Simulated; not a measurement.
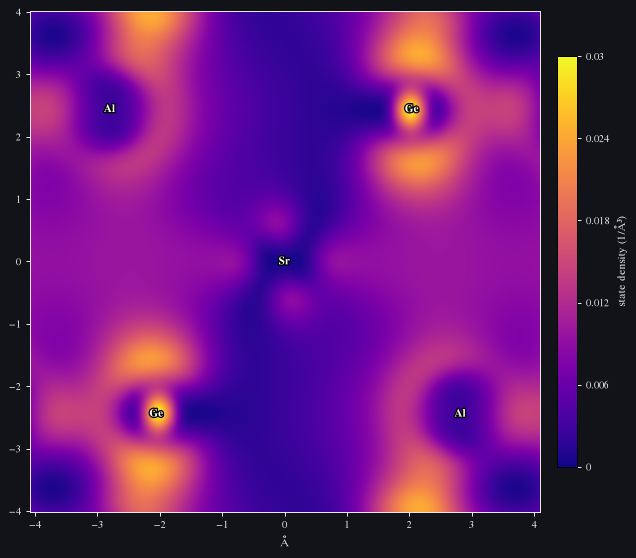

Figure 1: SrAl2Ge2. Density of the Kohn–Sham states from −0.25 to +0.25 eV about the Fermi level (the states at the Fermi level), scaled to one electron a cell: a map on the (110) plane of the conventional cell.

Space group P-3m1. The cell comes from a database of computed structures, not from a measurement.

Computed with an electronic-structure code, DFT r2SCAN, scalar-relativistic, plane waves, PAW.

Core electrons are frozen (PAW), so the fields are smoothed inside the atomic spheres.

Input file:

```
crystal:
  lattice:
    - [4.227963519, 0.0, 0.0]
    - [-2.1139817595, 3.6615238137, 0.0]
    - [0.0, 0.0, 7.47074498]
  atoms:
    - { symbol: Sr, position: [0.0, 0.0, 0.0] }
    - { symbol: Al, position: [0.66666667, 0.33333333, 0.37611933] }
    - { symbol: Al, position: [0.33333333, 0.66666667, 0.62388067] }
    - { symbol: Ge, position: [0.66666667, 0.33333333, 0.7259518] }
    - { symbol: Ge, position: [0.33333333, 0.66666667, 0.2740482] }
basis:
  ecutwfc: 500
  fft_grid_basis: typed
kpoints:
  mp_grid: { grid: [9, 9, 6] }
hamiltonian:
  xc: r2scan
  pseudopotentials: { kind: paw }
scf:
  occupations: { method: gaussian, width: 0.05 }
  n_extra_bands: 6
output:
  forces: true
  stress: false
  eigenvalues: true
  bader: false
  write_density: false
  volumetric_format: npy
  band_densities:
    - { e_range: [-0.25, 0.25] }
    - { e_range: [-1.2, 0.0] }
    - { e_range: [0.0, 1.2] }
    - { e_range: [-6.13, -4.07] }
    - { e_range: [-4.07, -2.04] }
    - { e_range: [-11.5, -8.8] }
    - { e_range: [-18.48, -18.21] }
  dos:
    e_range: [-30, 8]
    de: 0.02
    method: { smearing: { sigma: 0.03, scheme: gaussian } }
    projected: { site_lists: { Al: [Al], Ge: [Ge], Sr: [Sr] } }
checkpoint:
  read: start.run
  write: ck
  compress: false
  write_wavefunctions: false
  write_every: 100000
```

Command:

```sh
dft run input.yaml --threads 2 --pin off --max-ram 4096MiB --backend cpu --events-out ev --progress --plain --runs-dir out
```

The picture shows the conventional cell (a = 4.23 Å, b = 4.23 Å, c = 7.47 Å, α = 90.00°, β = 90.00°, γ = 120.00°).

> Which atoms and orbitals make up these states?

Projected on a minimal set of atomic orbitals (Löwdin), they are Ge 4p (50 %), Al 3p (25 %) and Al 3s (15 %). In space (atomic cells sized by Bader volumes) the density divides as Ge about 75 %, Al about 15 % and Sr about 10 %. The two measures disagree here: the projection uses a minimal set of atomic orbitals, while the spatial cells share out diffuse density by volume.

Of two timed runs behind this (inputs of 5 atoms), the shorter needed 27 s of wall time and the longer 69 s, on 2 threads of Arm Neoverse N1. The hosts were shared, and the program was a development build.
